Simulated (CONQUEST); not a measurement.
# A series of single points on RbCl

System: RbCl (2 atoms in the cell).
Method: Kohn-Sham DFT of a periodic cell, PBE, PseudoDojo NC PBE, no spin polarisation (CONQUEST 1.3).

The 7 runs differ only in the geometry, by an even scaling of the cell at fixed fractional positions. The structure derives from a Materials Project entry.

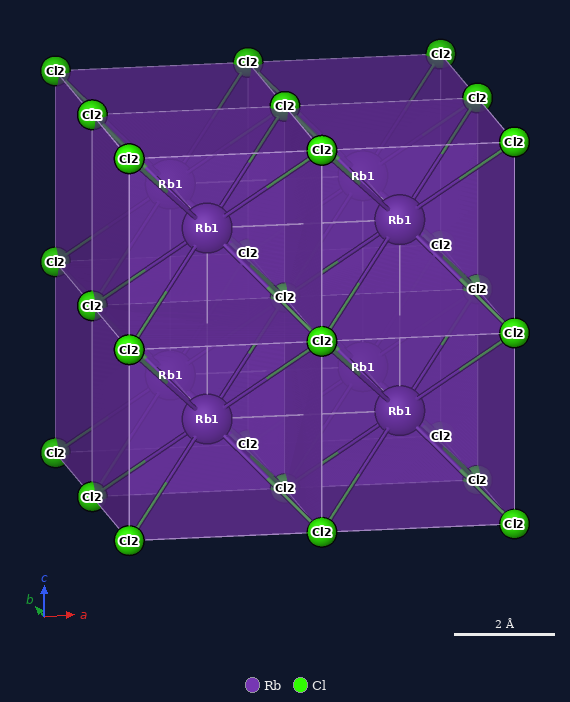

Figure 1. The structure of run 4 (polyhedral view of the cell of the calculation, seen slightly off an axis; polyhedra are completed across the faces of the cell; atoms are numbered from 1 in the order of the input).

### Input of run 4
```
IO.Title RbCl
IO.Coordinates coords.dat
IO.FractionalAtomicCoords T
IO.Iprint 2
IO.Iprint_init 1
General.NumberOfSpecies 2
General.PseudopotentialType hamann
AtomMove.TypeOfRun static
AtomMove.FullStress T
Grid.PointsAlongX 40
Grid.PointsAlongY 40
Grid.PointsAlongZ 40
DM.SolutionMethod diagon
Diag.MPMesh T
Diag.GammaCentred T
Diag.MPMeshX 7
Diag.MPMeshY 7
Diag.MPMeshZ 7
Diag.kT 0.00183747
minE.SCTolerance 1e-6
SC.MaxIters 100
IO.AtomChargeOutput T
%block ChemicalSpeciesLabel
1 85.470 Rb
2 35.450 Cl
%endblock
```

Command:
```bash
Conquest
```

Lattice vectors (Å) and fractional positions of run 4:
```
   3.935971    0.000000    0.000000
   0.000000    3.935971    0.000000
   0.000000    0.000000    3.935971
Rb  0.000000  0.000000  0.000000
Cl  0.500000  0.500000  0.500000
```

Run 2 has the same physical settings and fractional positions; its lattice vectors (Å) are:
```
   3.882775    0.000000    0.000000
   0.000000    3.882775    0.000000
   0.000000    0.000000    3.882775
```

### Results, with one run withheld

```csv
run,volume per atom (Å³),"free energy per atom, from the lowest run given (meV)",pressure (GPa),gap on the mesh (eV)
1,28.658,18.75,2.18,5.30
2,29.268,?,?,?
3,29.878,6.06,1.15,5.09
4,30.488,2.43,0.75,5.00
5,31.098,0.51,0.24,4.91
6,31.707,0.00,−0.07,4.82
7,32.317,0.75,−0.32,4.74
```

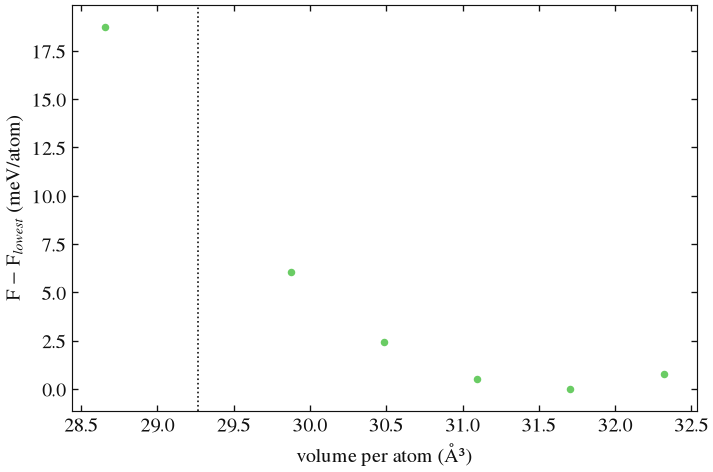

Figure 2. Free energy per atom of the runs given; the dotted line marks run 2.

Fit the runs given and predict run 2.

A cubic polynomial in V^(−2/3) (the Birch–Murnaghan form), fitted to the 6 runs given, misses them by at most 0.04 meV per atom. With x = V^(−2/3) − 0.10210 Å⁻², it reads F = 1.7871 + 1706.5 x + 4.0406e+05 x² + 1.0895e+06 x³ (meV per atom). At run 2 it gives 11.40 meV per atom, and the run itself gives 11.40. The slope of the fit gives a pressure −dF/dV of 1.66 GPa there, and the run prints 1.64 GPa. The fit has its minimum at 31.637 Å³ per atom, where V d²F/dV² gives 17.9 GPa: the bulk modulus at this level, since symmetry fixes the shape and the positions. The gap on the mesh goes, without turning, from 5.30 eV in run 1 to 4.74 eV in run 7; run 2 has 5.19 eV. These are gaps of this functional on this mesh, which can miss the band edges; they aren't the measured gap.

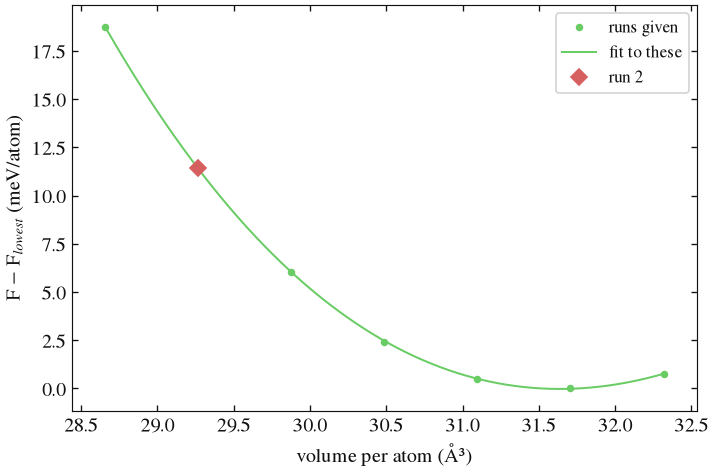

Figure 3. The fit and the withheld run.

### Some lines of the output (run 2)
```
[...]
      Using Fermi-Dirac smearing
          DFT Total Energy                 :       -43.594562515148453 Ha
          DFT Total Energy                 :       -43.604193811619901 Ha
          DFT Total Energy                 :       -43.604287441006385 Ha
          DFT Total Energy                 :       -43.604304646606970 Ha
          DFT Total Energy                 :       -43.604305169072639 Ha
          DFT Total Energy                 :       -43.604305169689148 Ha
      |* DFT total energy        =       -43.604305169689148 Ha
    force: Average pressure:      1.64068128 GPa
```

Notes: With a small basis of atomic orbitals these values can differ much from converged plane-wave results.

Cost: 7 timed runs behind this (PBE equation of state) needed 42 to 47 s of wall time each (median 43 s), on one thread of Intel Xeon 6975P-C (Granite Rapids). The hosts were shared with other jobs, which can slow a run.
